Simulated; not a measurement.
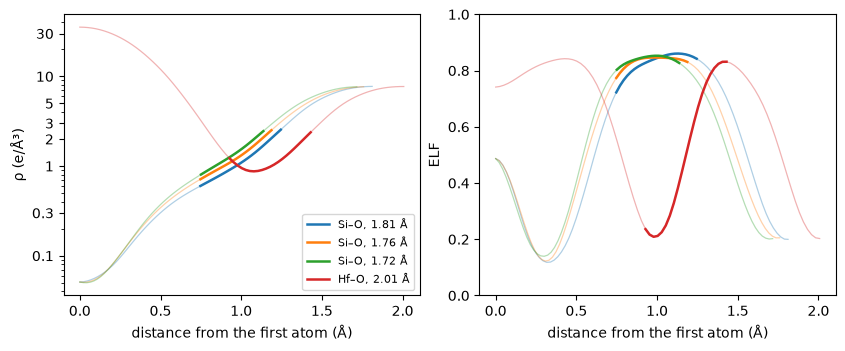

*Hf7SiO16 (cell with a defect). Valence pseudo-density and electron localisation function along straight lines between neighbouring atoms. Thin, pale parts lie inside the atomic spheres.*

Computed with DFT PBE, scalar-relativistic, plane waves, PAW.

Core electrons are frozen (PAW), and the valence fields are smoothed inside the atomic spheres.

### What can be read from the curves?

Si–O (1.81 Å): ρ is about 0.86 e/Å³ halfway; the ELF peaks at about 0.85 between the atoms.
Si–O (1.76 Å): ρ at the midpoint is about 0.97 e/Å³; the ELF peaks at about 0.85 between the atoms.
Si–O (1.72 Å): the density is about 1.1 e/Å³ at the midpoint; the ELF peaks at about 0.85 between the atoms.
Hf–O (2.01 Å): ρ is about 0.95 e/Å³ halfway; the ELF peaks at about 0.85 in the valence shell of O, 0.6 Å from its nucleus, and drops to about 0.20 between the two atoms: no localised pair shows between them.

The PBE relaxation behind this (24 atoms in its input) needed 21 s of wall time on 8 threads of Intel Xeon 6975P-C (Granite Rapids), with a peak memory of 1.3 GiB. The host was shared with other jobs. The program was a development build.
